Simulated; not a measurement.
# Calculations on TiO$_{2}$

### Relaxation

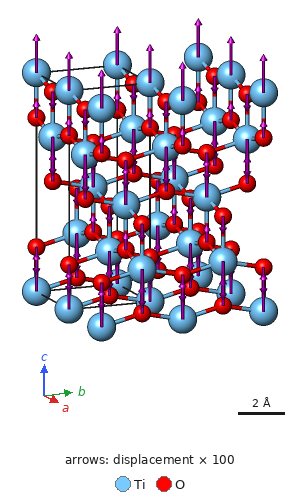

A relaxation of crystalline TiO2 (set up in Imma). The starting structure is drawn; purple arrows show the displacements (the part carried along by the change of the cell is left out), 100 times their true length.

The picture is a ball-and-stick view of the cell of the calculation, repeated 2 × 2 × 1 with one cell outlined, seen slightly off an axis.

Case: uniaxial strain along a of -3.0 %; b, c and atoms relaxed.

The calculation used DFT PBE+U, scalar-relativistic, plane waves, PAW.

The input:
```yaml
crystal:
  lattice:
    - [3.7034607042, 0.0, 0.0]
    - [0.0, 3.8466357314, 0.0]
    - [0.0, 0.0, 9.8484262268]
  atoms:
    - { symbol: Ti, position: [0.0, 0.0, 0.0016972801] }
    - { symbol: Ti, position: [0.0, 0.5, 0.2483027199] }
    - { symbol: Ti, position: [0.5, 0.5, 0.5016972801] }
    - { symbol: Ti, position: [0.5, 0.0, 0.7483027199] }
    - { symbol: O, position: [0.0, 0.5, 0.4545562906] }
    - { symbol: O, position: [0.0, 0.0, 0.204067172] }
    - { symbol: O, position: [0.0, 0.5, 0.045932828] }
    - { symbol: O, position: [0.5, 0.5, 0.2954437094] }
    - { symbol: O, position: [0.5, 0.0, 0.9545562906] }
    - { symbol: O, position: [0.5, 0.5, 0.704067172] }
    - { symbol: O, position: [0.5, 0.0, 0.545932828] }
    - { symbol: O, position: [0.0, 0.0, 0.7954437094] }
basis:
  ecutwfc: 420
kpoints:
  mp_grid: { grid: [6, 6, 4] }
hamiltonian:
  xc: pbe
  hubbard: { sites: [{ species: Ti, l: d, u_eff: 4.0 }] }
scf:
  occupations: { method: gaussian, width: 0.02 }
output:
  forces: true
  stress: true
  eigenvalues: true
  write_density: true
  write_potential: true
  elf: true
  volumetric_format: npy
relax:
  adjacent_minimum: "off"
  f_tol: 0.008
  max_steps: 40
  cell: { stress_tol: 0.015, fix: [a, angles] }
```

Launched with:
```bash
dft run input.yaml --threads 1 --pin off --max-ram 2560MiB --backend cpu --events-out ev --progress --plain --runs-dir out
```

Question: Which element moves most?

Answer: Titanium: up to 0.018 Å, against 0.013 Å for oxygen.

Question: Describe the change and its energy.

Answer: Over 6 accepted moves (8 points after the start) the energy falls by 27.7 meV per cell of the calculation. The largest force component goes from 0.49 to 0.00018 eV/Å. The pressure goes from 3.91 to 2.38 GPa. The SCF was repeated twice at an unchanged geometry on a basis and grid sized afresh for the cell, which shifted the energy by 5.5 meV per cell of the calculation at most. The largest moves relative to the cell, 0.018 Å, are those of Ti1, Ti2, Ti3 and Ti4. Ti2 goes along −c. Largest moves by element: Ti 0.018 Å, O 0.013 Å. The drawn cell changes as follows: a unchanged at 3.703 Å, b 3.847 → 3.839 Å (−0.2 %), c 9.848 → 9.958 Å (+1.1 %); the volume changes by +0.9 %. Among the contacts that change: Ti1–Ti4 3.108 → 3.158 Å, Ti1–O12 2.031 → 2.063 Å, Ti1–Ti2 3.098 → 3.089 Å, Ti1–O6 1.993 → 1.985 Å. The space group stays Imma (No. 74). The run took 5.2 min on 1 thread of Arm Neoverse V2 (shared host), peak memory 0.84 GiB.

### Relaxation

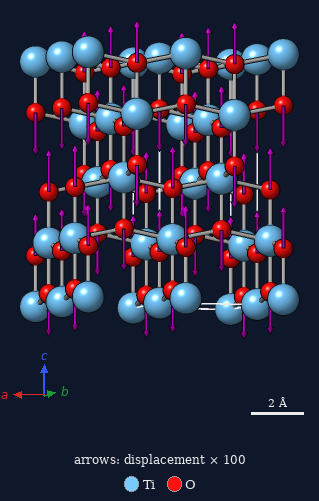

This is a relaxation of a crystal of TiO2 (set up in I4_1/amd). The starting structure is drawn; purple arrows show the displacements (the part carried along by the change of the cell is left out), 100 times their true length.

The picture is a ball-and-stick view of the cell of the calculation, repeated 2 × 2 × 1 with one cell outlined, seen from a free direction.

Case: biaxial strain in the a-b plane of +3.0 %; c and atoms relaxed.

These are results of DFT r2SCAN+U, scalar-relativistic, plane waves, PAW, not measurements.

Input file:
```yaml
crystal:
  lattice:
    - [3.9104644445, 0.0, 0.0]
    - [0.0, 3.9104644445, 0.0]
    - [0.0, 0.0, 9.4883115664]
  atoms:
    - { symbol: Ti, position: [0.0, 0.0, 0.0] }
    - { symbol: Ti, position: [0.0, 0.5, 0.25] }
    - { symbol: Ti, position: [0.5, 0.5, 0.5] }
    - { symbol: Ti, position: [0.5, 0.0, 0.75] }
    - { symbol: O, position: [0.0, 0.5, 0.4582271923] }
    - { symbol: O, position: [0.0, 0.0, 0.2082271923] }
    - { symbol: O, position: [0.0, 0.5, 0.0417728077] }
    - { symbol: O, position: [0.5, 0.5, 0.2917728077] }
    - { symbol: O, position: [0.5, 0.0, 0.9582271923] }
    - { symbol: O, position: [0.5, 0.5, 0.7082271923] }
    - { symbol: O, position: [0.5, 0.0, 0.5417728077] }
    - { symbol: O, position: [0.0, 0.0, 0.7917728077] }
basis:
  ecutwfc: 500
kpoints:
  mp_grid: { grid: [6, 6, 4] }
hamiltonian:
  xc: r2scan
  hubbard: { sites: [{ species: Ti, l: d, u_eff: 4.0 }] }
scf:
  occupations: { method: gaussian, width: 0.02 }
output:
  forces: true
  stress: true
  eigenvalues: true
relax:
  adjacent_minimum: "off"
  f_tol: 0.008
  max_steps: 40
  cell: { stress_tol: 0.015, fix: [a, b, gamma] }
```

Launched with:
```bash
dft run input.yaml --threads 1 --pin off --max-ram 2560MiB --backend cpu --events-out ev --progress --plain --runs-dir out
```

Question: Which element moves most?

Answer: Oxygen: up to 0.017 Å, against 0.000 Å for titanium.

Question: Describe the change and its energy.

Answer: The largest moves relative to the cell, 0.017 Å, are those of 8 atoms (O5, O6, O7, O8 and others). O5 goes along +c. Ti stays in place. The volume changes by −1.6 %, with a = b unchanged at 3.910 Å, c 9.488 → 9.341 Å (−1.6 %). Near-neighbour distances that change, for instance: Ti1–Ti2 3.074 → 3.046 Å, Ti1–O12 1.976 → 1.962 Å, Ti1–O7 1.995 → 1.991 Å. The space group stays I4_1/amd (No. 141). The energy falls by 23.9 meV per cell of the calculation in 3 accepted moves (4 points after the start). The largest force component goes from 0.036 to 0.00024 eV/Å. The pressure goes from −8.58 to −6.30 GPa. At 1 point the geometry stayed and the basis and grid were re-selected for the new cell (energy shift of 1.3 meV per cell of the calculation at most each time). The run took 3.1 min on 1 thread of Arm Neoverse V2, with other jobs on the host, peak memory 1 GiB.

### A change

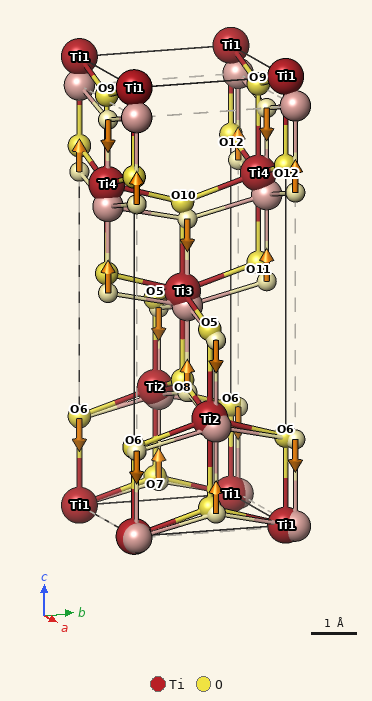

Crystalline TiO2 (set up in I4_1/amd), drawn pale, and a changed version of it, drawn solid. The orange arrows show how the atoms are displaced (without the part that the change of the cell carries along), magnified 10 times. Style: ball-and-stick. Shown: the cell of the calculation, slightly off an axis.

Method: DFT r2SCAN+U, scalar-relativistic, plane waves, PAW. (plane-wave cutoff 500 eV; k-point mesh 6 × 6 × 4; occupations gaussian; smearing width 0.02 eV; U Ti 4.0 eV; no spin polarisation)

Question: Describe the change and its computed effect.

Answer: Biaxial strain in the a–b plane, −4.5 %, is applied. The c axis and the atoms are relaxed. The drawn cell changes as follows: a = b 3.797 → 3.626 Å (−4.5 %), c 9.662 → 10.318 Å (+6.8 %); the volume changes by −2.6 %. The largest moves relative to the cell, 0.077 Å, are those of 8 atoms (O5, O6, O7, O8 and others). O9 goes along −c. Ti stays in place. Near-neighbour distances before and after: O–Ti 1.992 → 2.049 Å, O–Ti 1.945 → 1.889 Å. The space group stays I4_1/amd (No. 141). It costs 48.5 meV per atom. The pressure goes from 0.0 to 9.7 GPa. The principal stresses (compression positive) are 0.0 GPa along c and 14.6 GPa across it.

### Series

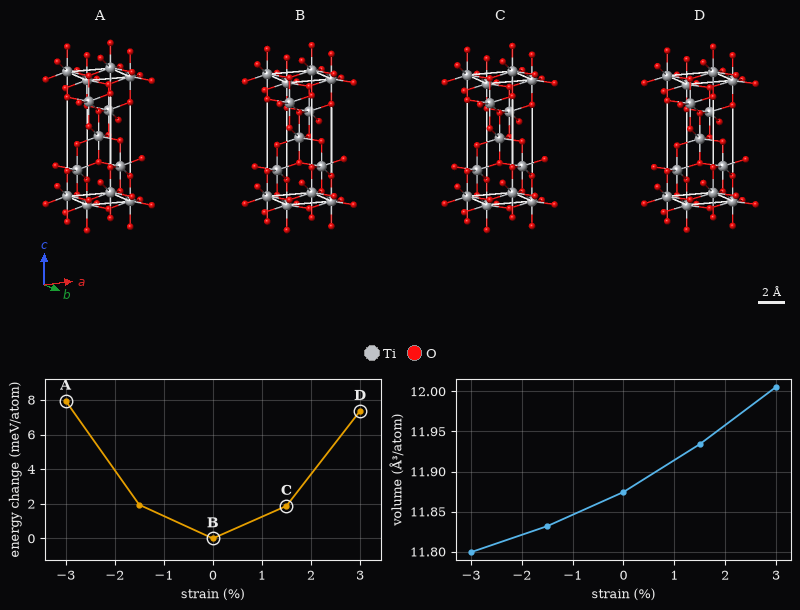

Members of a series of calculations on solid TiO$_{2}$ (set up in I4_1/amd), marked on the first curve. Style: ball-and-stick. Shown: the cell of the calculation, from a free direction.

All numbers below come from DFT PBE+U, scalar-relativistic, plane waves, PAW. Set-up: plane-wave cutoff 420 eV; k-point mesh 6 × 6 × 4; occupations gaussian; smearing width 0.02 eV; U Ti 4.0 eV; no spin polarisation.

Which kind of strain is it, and how does the structure respond?

Uniaxial strain along a; b, c and atoms relaxed. A (strain −3.0 %): energy change 7.9 meV/atom, volume 11.80 Å³ per atom. B (strain 0.0 %): energy change 0.0 meV/atom, volume 11.87 Å³ per atom. C (strain 1.5 %): energy change 1.9 meV/atom, volume 11.93 Å³ per atom. D (strain 3.0 %): energy change 7.4 meV/atom, volume 12.01 Å³ per atom. The rest compares A with D. The drawn cell changes as follows: a 3.703 → 3.933 Å (+6.2 %), b 3.839 → 3.795 Å (−1.2 %), c 9.958 → 9.653 Å (−3.1 %); the volume changes by +1.7 %. Some distances before and after: O–Ti 2.063 → 1.959 Å, O–Ti 1.917 → 2.005 Å, O–Ti 1.985 → 2.032 Å.
